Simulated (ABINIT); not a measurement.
**Optical-spectrum calculation of MgS (part 2 of 2)**

Continued. System: MgS (Fm-3m, 2 atoms in the cell). Method: Kohn-Sham DFT of a periodic cell, LDA, PseudoDojo NC SR LDA v0.4.1 standard, no spin polarisation (ABINIT 10.8.3); cutoff 1088.46 eV, 6×6×6 k-mesh, fixed occupations. The structure derives from an entry of the Crystallography Open Database.

Geometry of the input (Å; fractional positions):
```
0.0000  2.6016  2.6016
2.6016  0.0000  2.6016
2.6016  2.6016  0.0000
S  0.5000  0.5000  0.5000
Mg 0.0000  0.0000  0.0000
```

### Log, continued
```
 At SCF step    9       vres2   =  7.45E-13 < tolvrs=  1.00E-12 =>converged.

 Cartesian components of stress tensor (hartree/bohr^3)
  sigma(1 1)=  1.12103343E-04  sigma(3 2)=  0.00000000E+00
  sigma(2 2)=  1.12103343E-04  sigma(3 1)=  0.00000000E+00
  sigma(3 3)=  1.12103343E-04  sigma(2 1)=  0.00000000E+00

--- !ResultsGS
iteration_state: {dtset: 1, }
comment   : Summary of ground state results
lattice_vectors:
- [  0.0000000,   4.9164060,   4.9164060, ]
- [  4.9164060,   0.0000000,   4.9164060, ]
- [  4.9164060,   4.9164060,   0.0000000, ]
lattice_lengths: [   6.95285,    6.95285,    6.95285, ]
lattice_angles: [ 60.000,  60.000,  60.000, ] # degrees, (23, 13, 12)
lattice_volume:   2.3766937E+02
convergence: {deltae:  9.194E-12, res2:  7.445E-13, residm:  1.161E-16, diffor: null, }
etotal    :  -7.04489367E+01
entropy   :   0.00000000E+00
fermie    :   1.49715613E-01
cartesian_stress_tensor: # hartree/bohr^3
- [  1.12103343E-04,   0.00000000E+00,   0.00000000E+00, ]
- [  0.00000000E+00,   1.12103343E-04,   0.00000000E+00, ]
- [  0.00000000E+00,   0.00000000E+00,   1.12103343E-04, ]
pressure_GPa:  -3.2982E+00
xred      :
- [  5.0000E-01,   5.0000E-01,   5.0000E-01,  S]
- [  0.0000E+00,   0.0000E+00,   0.0000E+00, Mg]
cartesian_forces: # hartree/bohr
- [ -0.00000000E+00,  -0.00000000E+00,  -0.00000000E+00, ]
- [ -0.00000000E+00,  -0.00000000E+00,  -0.00000000E+00, ]
force_length_stats: {min:   0.00000000E+00, max:   0.00000000E+00, mean:   0.00000000E+00, }
...

 Integrated electronic density in atomic spheres:
 ------------------------------------------------
 Atom  Sphere_radius  Integrated_density
    1        2.00000          3.94731327
    2        2.00000          8.27486125
================================================================================

 ----iterations are completed or convergence reached----

 Mean square residual over all n,k,spin=   53.791E-18; max=  11.615E-17
 reduced coordinates (array xred) for    2 atoms
       0.500000000000      0.500000000000      0.500000000000
       0.000000000000      0.000000000000      0.000000000000
 rms dE/dt=  0.0000E+00; max dE/dt=  0.0000E+00; dE/dt below (all hartree)
    1       0.000000000000      0.000000000000      0.000000000000
    2       0.000000000000      0.000000000000      0.000000000000

 cartesian coordinates (angstrom) at end:
    1      2.60164999827625     2.60164999827625     2.60164999827625
    2      0.00000000000000     0.00000000000000     0.00000000000000

 cartesian forces (hartree/bohr) at end:
    1     -0.00000000000000    -0.00000000000000    -0.00000000000000
    2     -0.00000000000000    -0.00000000000000    -0.00000000000000
 frms,max,avg= 0.0000000E+00 0.0000000E+00   0.000E+00  0.000E+00  0.000E+00 h/b

 cartesian forces (eV/Angstrom) at end:
    1     -0.00000000000000    -0.00000000000000    -0.00000000000000
    2     -0.00000000000000    -0.00000000000000    -0.00000000000000
 frms,max,avg= 0.0000000E+00 0.0000000E+00   0.000E+00  0.000E+00  0.000E+00 e/A
 length scales=  6.952848003900  6.952848003900  6.952848003900 bohr
              =  3.679288712040  3.679288712040  3.679288712040 angstroms
 Fermi (or HOMO) energy (hartree) =   0.14972   Average Vxc (hartree)=  -0.37595
 Eigenvalues (hartree) for nkpt=  28  k points:
 kpt#   1, nband=  8, wtk=  0.02778, kpt= -0.0833 -0.1667  0.0000 (reduced coord)
  -2.57013   -1.37256   -1.37252   -1.37252   -0.30434    0.10071    0.13952    0.14244
 prteigrs : prtvol=0 or 1, do not print more k-points.

--- !EnergyTerms
iteration_state     : {dtset: 1, }
comment             : Components of total free energy in Hartree
kinetic             :  3.77248629848434E+01
hartree             :  2.21237549530473E+01
xc                  : -1.09192828744009E+01
Ewald energy        : -3.83567382618939E+01
psp_core            :  1.20381659786704E+00
local_psp           : -6.55933873523850E+01
non_local_psp       : -1.66319627954502E+01
total_energy        : -7.04489367483721E+01
total_energy_eV     : -1.91701322847864E+03
band_energy         : -1.34833382670019E+01
...

 Cartesian components of stress tensor (hartree/bohr^3)
  sigma(1 1)=  1.12103343E-04  sigma(3 2)=  0.00000000E+00
  sigma(2 2)=  1.12103343E-04  sigma(3 1)=  0.00000000E+00
  sigma(3 3)=  1.12103343E-04  sigma(2 1)=  0.00000000E+00

-Cartesian components of stress tensor (GPa)         [Pressure= -3.2982E+00 GPa]
- sigma(1 1)=  3.29819421E+00  sigma(3 2)=  0.00000000E+00
- sigma(2 2)=  3.29819421E+00  sigma(3 1)=  0.00000000E+00
- sigma(3 3)=  3.29819421E+00  sigma(2 1)=  0.00000000E+00

================================================================================
== DATASET  2 ==================================================================

--- !DatasetInfo
iteration_state: {dtset: 2, }
dimensions: {natom: 2, nkpt: 28, mband: 18, nsppol: 1, nspinor: 1, nspden: 1, mpw: 2882, }
cutoff_energies: {ecut:  40.0, pawecutdg:  -1.0, }
electrons: {nelect:   1.60000000E+01, charge:   0.00000000E+00, occopt:   1.00000000E+00, tsmear:   1.00000000E-02, }
meta: {optdriver: 0, ionmov: 0, optcell: 0, iscf: -2, paral_kgb: 0, }
...

 mkfilename : getden/=0, take file _DEN from output of DATASET   1.

 Exchange-correlation functional for the present dataset will be:
  LDA: Perdew-Wang 92 LSD fit to Ceperley-Alder data - ixc=7
  J.P.Perdew and Y.Wang, PRB 45, 13244 (1992)

 Real(R)+Recip(G) space primitive vectors, cartesian coordinates (Bohr,Bohr^-1):
 R(1)=  0.0000000  4.9164060  4.9164060  G(1)= -0.1017003  0.1017003  0.1017003
 R(2)=  4.9164060  0.0000000  4.9164060  G(2)=  0.1017003 -0.1017003  0.1017003
 R(3)=  4.9164060  4.9164060  0.0000000  G(3)=  0.1017003  0.1017003 -0.1017003
 Unit cell volume ucvol=  2.3766937E+02 bohr^3
 Angles (23,13,12)=  6.00000000E+01  6.00000000E+01  6.00000000E+01 degrees

 getcut: wavevector=  0.0000  0.0000  0.0000  ngfft=  40  40  40
         ecut(hartree)=     40.000   => boxcut(ratio)=   2.02070
--------------------------------------------------------------------------------

================================================================================
 Non-SCF case, kpt    1 ( -0.08333 -0.16667  0.00000), residuals and eigenvalues=
  6.54E-13  3.56E-13  5.49E-13  1.92E-13  6.36E-13  4.64E-13  2.48E-13  3.88E-13
  8.98E-13  2.46E-13  5.75E-13  2.70E-13  3.98E-13  8.23E-13  4.91E-13  4.63E-12
  2.30E-12  5.82E-11
 -2.5701E+00 -1.3726E+00 -1.3725E+00 -1.3725E+00 -3.0434E-01  1.0071E-01
  1.3952E-01  1.4244E-01  3.2565E-01  4.0899E-01  4.4855E-01  4.6072E-01
  4.7572E-01  5.2803E-01  6.2546E-01  6.6697E-01  6.8370E-01  7.1331E-01
 prteigrs : prtvol=0 or 1, do not print more k-points.

--- !ResultsGS
iteration_state: {dtset: 2, }
comment   : Summary of ground state results
lattice_vectors:
- [  0.0000000,   4.9164060,   4.9164060, ]
- [  4.9164060,   0.0000000,   4.9164060, ]
- [  4.9164060,   4.9164060,   0.0000000, ]
lattice_lengths: [   6.95285,    6.95285,    6.95285, ]
lattice_angles: [ 60.000,  60.000,  60.000, ] # degrees, (23, 13, 12)
lattice_volume:   2.3766937E+02
convergence: {deltae:  0.000E+00, res2:  0.000E+00, residm:  9.979E-13, diffor:  0.000E+00, }
etotal    :  -7.04489367E+01
entropy   :   0.00000000E+00
fermie    :   1.49715613E-01
cartesian_stress_tensor: null
pressure_GPa: null
xred      :
- [  5.0000E-01,   5.0000E-01,   5.0000E-01,  S]
- [  0.0000E+00,   0.0000E+00,   0.0000E+00, Mg]
cartesian_forces: null
force_length_stats: {min: null, max: null, mean: null, }
...

 Integrated electronic density in atomic spheres:
 ------------------------------------------------
 Atom  Sphere_radius  Integrated_density
    1        2.00000          3.94731327
    2        2.00000          8.27486125
================================================================================

 ----iterations are completed or convergence reached----

 Mean square residual over all n,k,spin=   43.510E-14; max=  99.789E-14
 reduced coordinates (array xred) for    2 atoms
       0.500000000000      0.500000000000      0.500000000000
       0.000000000000      0.000000000000      0.000000000000

 cartesian coordinates (angstrom) at end:
    1      2.60164999827625     2.60164999827625     2.60164999827625
    2      0.00000000000000     0.00000000000000     0.00000000000000
 length scales=  6.952848003900  6.952848003900  6.952848003900 bohr
              =  3.679288712040  3.679288712040  3.679288712040 angstroms
 Eigenvalues (hartree) for nkpt=  28  k points:
 kpt#   1, nband= 18, wtk=  0.02778, kpt= -0.0833 -0.1667  0.0000 (reduced coord)
  -2.57013   -1.37256   -1.37252   -1.37252   -0.30434    0.10071    0.13952    0.14244
   0.32565    0.40899    0.44855    0.46072    0.47572    0.52803    0.62546    0.66697
   0.68370    0.71331
 prteigrs : prtvol=0 or 1, do not print more k-points.

================================================================================
== DATASET  3 ==================================================================

--- !DatasetInfo
iteration_state: {dtset: 3, }
dimensions: {natom: 2, nkpt: 28, mband: 14, nsppol: 1, nspinor: 1, nspden: 1, mpw: 2882, }
cutoff_energies: {ecut:  40.0, pawecutdg:  -1.0, }
electrons: {nelect:   1.60000000E+01, charge:   0.00000000E+00, occopt:   1.00000000E+00, tsmear:   1.00000000E-02, }
meta: {optdriver: 8, wfk_task: 7, }
...

 mkfilename : getwfk/=0, take file _WFK from output of DATASET   2.

 Exchange-correlation functional for the present dataset will be:
  LDA: Perdew-Wang 92 LSD fit to Ceperley-Alder data - ixc=7
  J.P.Perdew and Y.Wang, PRB 45, 13244 (1992)

--------------------------------------------------------------------------------

 Computation of velocity matrix elements (DDK)

 Parameters extracted from the Abinit header:
    ecut:     40.0
    nkpt:    864
    mband:   18
    nsppol:  1
    nspinor: 1
    useylm:  0
    inclvkb: 2
    bmin: 1, bmax: 18
    Computing diagonal and off-diagonal matrix elements
    Between band index bmin: 1, bmax: 18

== END DATASET(S) ==============================================================
================================================================================

 -outvars: echo values of variables after computation  --------
            acell      6.9528480039E+00  6.9528480039E+00  6.9528480039E+00 Bohr
           etotal1    -7.0448936748E+01
           etotal3     0.0000000000E+00
            fcart1    -0.0000000000E+00 -0.0000000000E+00 -0.0000000000E+00
                      -0.0000000000E+00 -0.0000000000E+00 -0.0000000000E+00
            fcart3     0.0000000000E+00  0.0000000000E+00  0.0000000000E+00
                       0.0000000000E+00  0.0000000000E+00  0.0000000000E+00
            rprim      0.0000000000E+00  7.0710678120E-01  7.0710678120E-01
                       7.0710678120E-01  0.0000000000E+00  7.0710678120E-01
                       7.0710678120E-01  7.0710678120E-01  0.0000000000E+00
           strten1     1.1210334271E-04  1.1210334271E-04  1.1210334271E-04
                       0.0000000000E+00  0.0000000000E+00  0.0000000000E+00
           strten3     0.0000000000E+00  0.0000000000E+00  0.0000000000E+00
                       0.0000000000E+00  0.0000000000E+00  0.0000000000E+00
           xangst      2.6016499983E+00  2.6016499983E+00  2.6016499983E+00
                       0.0000000000E+00  0.0000000000E+00  0.0000000000E+00
             xred      5.0000000000E-01  5.0000000000E-01  5.0000000000E-01
                       0.0000000000E+00  0.0000000000E+00  0.0000000000E+00
 Calculation completed.
```

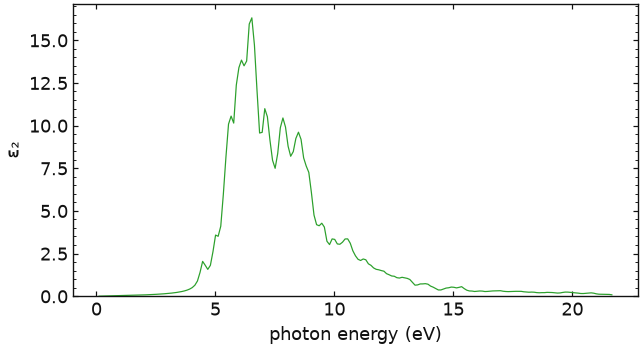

Imaginary part of the dielectric function (first component that the program prints). The highest peak, 16.3, lies at 6.53 eV.

Time and hardware: the ABINIT run behind this (2 atoms in its input) took 65 s of wall time on one thread of Intel Xeon Platinum 8488C (Sapphire Rapids). The host was shared with other jobs.
